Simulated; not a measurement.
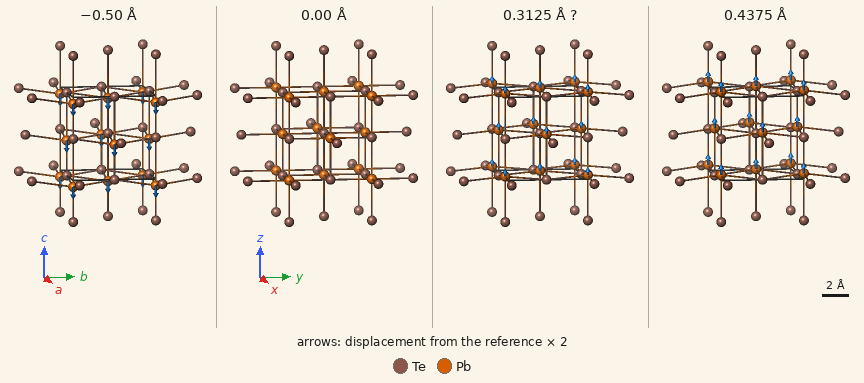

A scan of a crystal of TePb (Fm-3m): the whole Pb sublattice is shifted rigidly, along Cartesian [0 0 1], all else fixed. A ball-and-stick model of the conventional cell (4 times the calculation's cell), seen along the a axis, with a slight tilt. Blue arrows: displacements from the reference. Lengths and directions refer to the drawn axes.

All numbers below come from an electronic-structure code, DFT PBE, scalar-relativistic, plane waves, PAW. Set-up: plane-wave cutoff 420 eV; k-point mesh 8 × 8 × 8; occupations gaussian; smearing width 0.05 eV; no spin polarisation. Energies (free energies at the smearing named) are counted from the cell as listed in its source, which wasn't relaxed.

```csv
displacement (Å),ΔE (meV/cell)
−0.5000,287.9
−0.2500,35.1
0.0000,0.0
0.0625,1.3
0.1250,6.0
0.1875,16.2
0.3125,?
0.3750,115.6
0.4375,187.3
```

**One row is withheld. What is its energy?**

A straight line between the two neighbours gives 82.5 meV/cell. A cubic through the four nearest rows (0.1250, 0.1875, 0.3750, 0.4375) gives, with Lagrange weights, (−0.2000)(6.0) + (0.5000)(16.2) + (1.0000)(115.6) + (−0.3000)(187.3) = 66.3 meV/cell. The calculation gives 66.6 meV/cell, so the cubic is 0.3 meV/cell too low and the straight line 15.9 meV/cell too high, as the curve bends upwards here.

The whole profile:

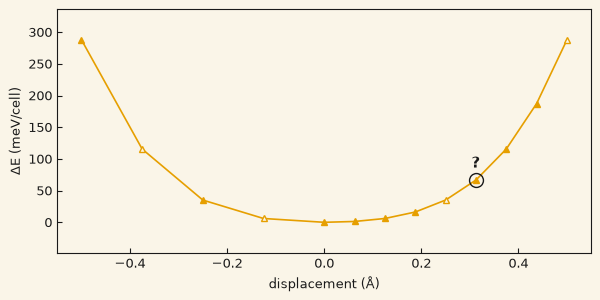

Time and hardware: 9 of the runs behind this (PBE single point; inputs of 2 atoms) needed 1.8 to 3.5 s of wall time each (median 1.9 s), on one thread of AMD EPYC 9R45 (Zen 5) or Arm Neoverse V1. Launch command: `dft run input.yaml --threads 1 --pin off --max-ram 2560MiB --backend cpu --events-out ev --progress --plain --runs-dir out`. The hosts were shared with other jobs. The program was a development build.
